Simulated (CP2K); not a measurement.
System: CaO2, space group I4/mmm (No. 139), 3 atoms in the primitive cell.

```
Ca O
1.0
     4.08084    0.00000    0.00000
     1.44413    3.81677    0.00000
    -2.76249   -1.90839    2.31948
Ca O
1 2
Direct
  0.50000 0.50000 0.00000
  0.11205 0.11205 0.00000
  0.88795 0.88795 0.00000
```

Method: PBEsol, POTENTIAL_UZH Ca GTH-PBE-q10, O GTH-PBE-q6; TZVP-MOLOPT-PBE-GTH basis, no spin polarisation, no spin-orbit coupling, 11×11×11 k mesh (CP2K 2026.2).

What will the band structure and density of states look like? The path is Γ–X–Y–Σ–Γ–Z–Σ1–N–P–Y1–Z|X–P.

A semiconductor. The gap along this path is 2.76 eV and indirect, from the valence-band top between Z and Σ1 to the conduction-band bottom between Γ and Z; the smallest direct gap is 2.93 eV, between Γ and Z. At Z the top valence band lies only 0.02 eV lower. The top valence band spans 1.6 eV and the lowest conduction band 1.6 eV. The direct gaps are 3.84 eV at Σ1, 4.70 eV at X and 3.84 eV at Σ.

The potentials were made for another functional. The basis of atomic orbitals isn't converged, which shifts gaps and empty levels. LDA, GGA and most meta-GGA functionals understate gaps. The cell comes from a database of computed structures, and whether it is the stable form of this composition wasn't checked. In reduced coordinates of the cell that was run, X is (0, 0, 0.5), Y is (−0.119, 0.119, 0.5), Σ is (−0.31, 0.31, 0.31), Z is (0.5, 0.5, −0.5), Σ1 is (0.31, 0.69, −0.31), N is (0, 0.5, 0), P is (0.25, 0.25, 0.25) and Y1 is (0.5, 0.5, −0.119).

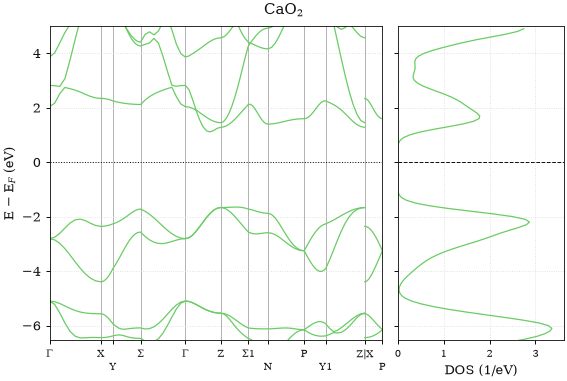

Band structure and density of states. Energies are counted from the Fermi level. The DOS curve is built from the levels of the k mesh with Gaussians 0.55 eV wide, which also blur the band edges; ripples of that width can come from the mesh.

Timing: the PBEsol band structure behind this (3 atoms in its input) needed 63 s of wall time on one thread of Arm Neoverse V2. The command was `OMP_NUM_THREADS=1 cp2k.psmp -i cao2_bands.inp -o cao2_bands.out`. The host was shared with other jobs, which can slow a run.
